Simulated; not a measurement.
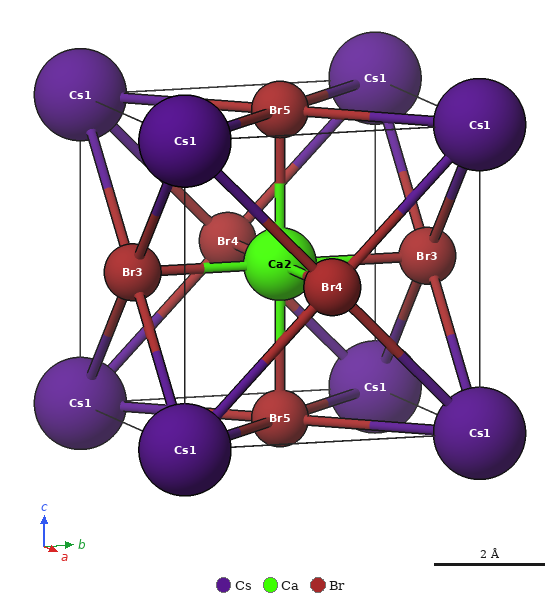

The starting point is a crystal of CsCaBr₃ (built on the database structure type) at its r2SCAN-relaxed geometry. The picture is a ball-and-stick view of the cell of the calculation, seen slightly off an axis.

All numbers below come from an electronic-structure code, DFT, PBE, plane waves, PAW. Set-up: plane-wave cutoff 420 eV; k-point mesh 4 × 4 × 4; occupations fermi dirac; smearing width 0.02 eV; no spin polarisation.

Change: The cell is strained by −2.5 % along b and none across it (volume −2.5 %). The atoms were relaxed with r2SCAN under that strain, and this is a single point on that geometry.

Question: What does the calculation give for the changed structure?

Answer: Energy change: +7.6 meV per atom. Pressure: 0.7 GPa before, 1.3 GPa after. The principal stresses (compression positive) are 2.0 GPa along b and 0.9 GPa across it. All forces vanish by symmetry. The band gap: 4.48 eV before, 4.54 eV after. Near-neighbour distances before and after: Br–Ca 2.853 → 2.782 to 2.853 Å, Br–Cs 4.035 → 3.985 to 4.035 Å. The space group (tolerance 0.01 Å) goes from Pm-3m (No. 221) to P4/mmm (No. 123).

The changed structure in the same view:

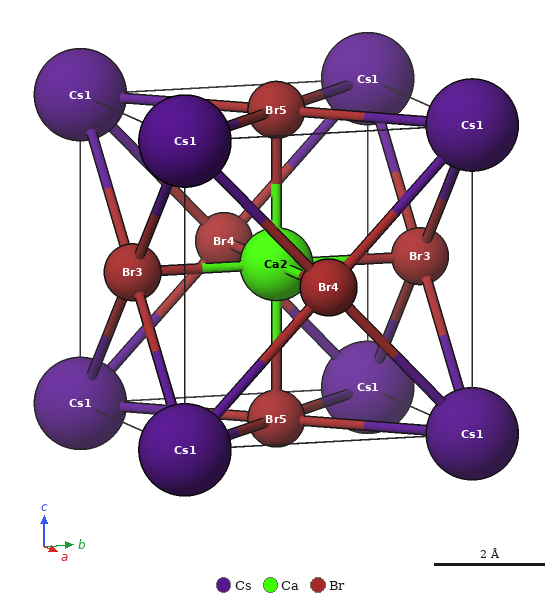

Of two timed runs behind this (PBE single point; inputs of 5 atoms), the shorter needed 1.4 s of wall time and the longer 2.6 s, on 4 threads of Arm Neoverse V1. Launch command: `dft run input.yaml --threads 4 --pin off --max-ram 4608MiB --backend cpu --events-out ev --progress --plain --runs-dir out`. The hosts were shared with other jobs. The program was a development build.
